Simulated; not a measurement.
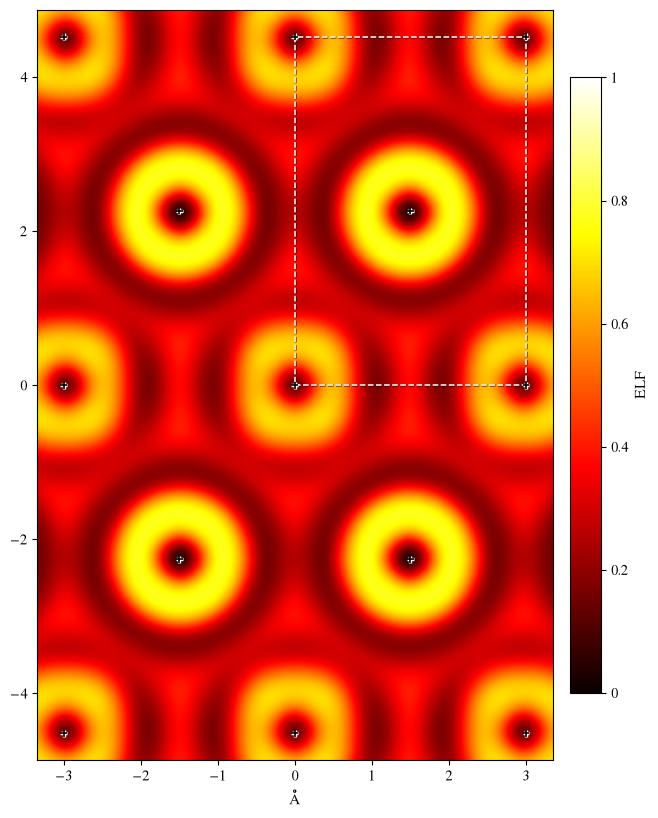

The ELF on a plane through atoms (crosses mark nuclei in the plane).

Level of theory: Kohn-Sham DFT of a periodic cell, PBE, built-in PAW.

Candidates:
A. NbRu, a = 3.00 Å, b = 3.00 Å, c = 3.38 Å, α = 90.00°, β = 90.00°, γ = 90.00°. Space group P4/mmm; computed pressure about 13 GPa in this cell.
B. Cu, a = 2.48 Å, b = 8.03 Å, c = 2.52 Å, α = 90.00°, β = 90.00°, γ = 90.00°. Space group Cmcm; a cell that goes back to a database of computed crystals (as listed there, or changed since), not necessarily the ambient phase.
C. C, a = 4.25 Å, b = 2.46 Å, c = 3.76 Å, α = 90.00°, β = 111.49°, γ = 90.00°. Space group C2/m; a cell that goes back to a database of computed crystals (as listed there, or changed since), not necessarily the ambient phase; computed pressure about 4 GPa in this cell.

Which system is this?

Answer. Candidate A: NbRu on the (101̄) plane of the conventional cell, which holds Ru and Nb. Nb–Ru (2.71 Å): the ELF is about 0.25 at the midpoint; no localised pair shows between them. Ru–Ru (3.00 Å): the ELF is about 0.35 at the midpoint.

Wall times with 2 atoms in the input: PBE single point (2 runs), 3 to 4.9 s each; PBE cell relaxation, 40 s. They ran on 2 threads of Intel Xeon at 2.5 GHz (Skylake/Cascade Lake). Each time covers all that its run computed. The hosts were shared, and the program was a development build.
